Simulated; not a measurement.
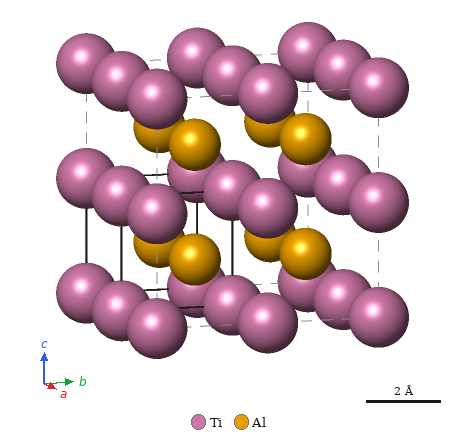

We look at a spheres-only model of the crystal slightly off an axis. Shown are 2×2×2 repeats of the conventional unit cell, one of them outlined in solid lines.

- The formula is TiAl.
- The atoms follow space group Pm-3m (No. 221); the Bravais lattice is primitive cubic.
- The arrangement is known as caesium chloride (CsCl, B2) type.
- Cell content 1 Ti, 1 Al; Z = 1.
- Ti is linked to eight Al in a cubic arrangement at about 2.7 Å. About every Al there are eight Ti in a cubic arrangement at about 2.7 Å. Some metal-metal contacts may not be counted.

The structure was taken from a structure listed in the Materials Project. Earlier steps of the study may have refined or changed the cell and positions. It was run through an electronic-structure code as a DFT input.

Timing: a run of the r2SCAN single point behind this (2 atoms in its input) took 1.8 s of wall time on one thread of Intel Xeon 6975P-C (Granite Rapids), with a peak memory of 0.42 GiB. The host was shared, so the time is rough. The program was a development build.
